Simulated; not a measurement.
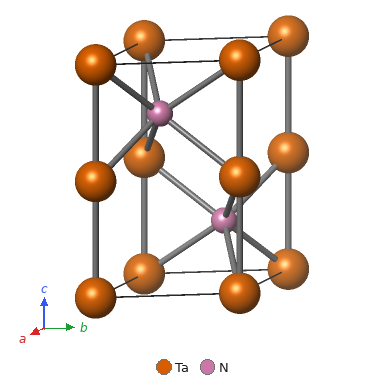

System: TaN, space group P6_3/mmc (No. 194). The picture shows the conventional cell.

Structure:
```yaml
crystal:
  lattice:
    - [3.04800, 0.00000, 0.00000]
    - [-1.52400, 2.63965, 0.00000]
    - [0.00000, 0.00000, 4.91800]
  atoms:
    - { symbol: Ta, position: [0.00000, 0.00000, 0.00000] }
    - { symbol: Ta, position: [0.00000, 0.00000, 0.50000] }
    - { symbol: N, position: [0.33333, 0.66667, 0.25000] }
    - { symbol: N, position: [0.66667, 0.33333, 0.75000] }
```

Computed with an electronic-structure code: periodic Kohn-Sham DFT of a crystal at fixed atoms, scaled to the stated factor times the given cell; pressure positive in compression. Level: PBE.

method frozen-core PAW; relativity scalar; k mesh 9×9×5; occupations Fermi–Dirac; smearing width 0.01 eV; wave cutoff 420 eV; PAW set soft_2.

V(given) is 9.89 Å³/atom.

Describe the result: the pressure against V/V(given). The V/V(given) takes the values 0.94, 0.98, 1.00, 1.01, 1.04.

The pressure falls from 96.9 GPa at V/V(given) 0.94 to 40.1 GPa at 1.04.

| V/V(given) | pressure (GPa) |
| --- | --- |
| 0.94 | 96.9 |
| 0.98 | 70.9 |
| 1.00 | 59.6 |
| 1.01 | 54.4 |
| 1.04 | 40.1 |

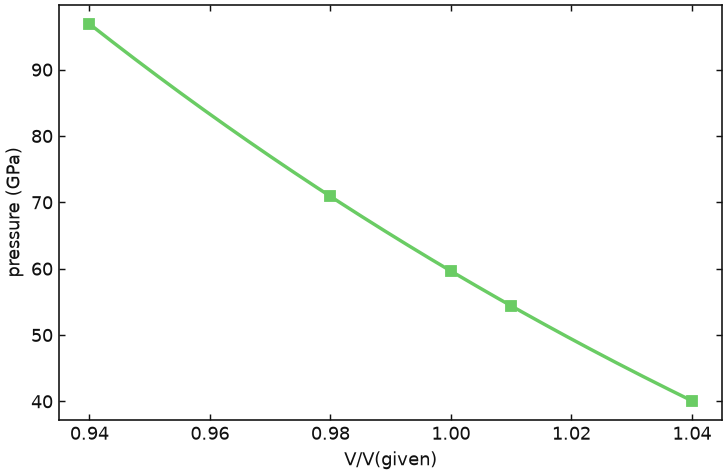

Limits of the calculation: cell far from its zero-pressure volume; field gradient without spin-orbit coupling on heavy atoms; no gap: field gradients move with the k mesh; no spin-orbit coupling on heavy atoms; the volumes run don't bracket the minimum of the energy, so any equilibrium value is extrapolated; the atomic fractions, and in a volume scan the shape, are frozen while scaling, which makes layered, chain and framework solids too stiff.

Timing: 5 timed runs behind this (inputs of 4 atoms) took 3.2 to 48 s of wall time each (median 3.8 s), on one thread of Arm Neoverse V2 or Intel Xeon Platinum 8488C (Sapphire Rapids). Launch command: `dft run input.yaml --threads 1 --pin off --max-ram 4096MiB --backend cpu --events-out ev --progress --plain --runs-dir out`. The hosts were shared, so the times are rough. The program was a development build.
